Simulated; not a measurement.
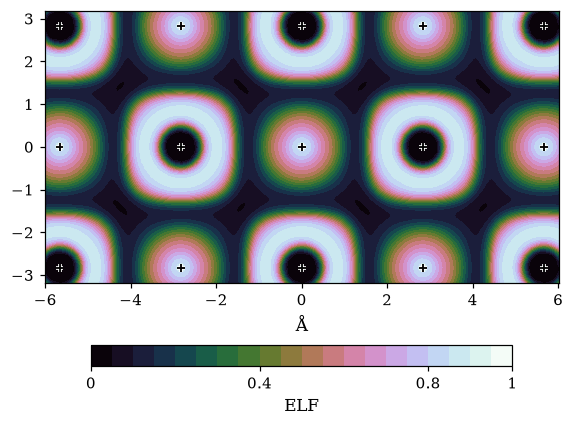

The electron localisation function on a plane through atoms (crosses mark nuclei in the plane).

Method: DFT PBE, scalar-relativistic, plane waves, PAW.

Candidates:
A. SiRu, a = 2.92 Å, b = 2.92 Å, c = 2.92 Å, α = 90.00°, β = 90.00°, γ = 90.00°. Space group Pm-3m; a cell that goes back to a database of computed crystals (as listed there, or changed since), not necessarily the ambient phase; computed pressure about 5 GPa in this cell; computed without spin polarisation.
B. Ca, a = 3.91 Å, b = 3.91 Å, c = 6.42 Å, α = 90.00°, β = 90.00°, γ = 120.00°. Space group P6₃/mmc.
C. AgBr, a = 5.66 Å, b = 5.66 Å, c = 5.66 Å, α = 90.00°, β = 90.00°, γ = 90.00°. Space group Fm-3m; changed on purpose from its base cell (volume × 0.91); computed pressure about 5 GPa in this cell.

**Which candidate gave the map?**

Candidate C: AgBr on the (010) plane of the conventional cell, which holds Ag and Br. Ag–Br (2.83 Å): the ELF is about 0.20 at the midpoint.

Wall times with 2 atoms in the input: PBE single point (2 runs), 1.8 to 2.6 s each on one thread (processor not recorded); PBE cell relaxation, 14 s on one thread of Intel Xeon 6975P-C (Granite Rapids). Each time covers all that its run computed. Some hosts were shared with other jobs. The program was a development build.
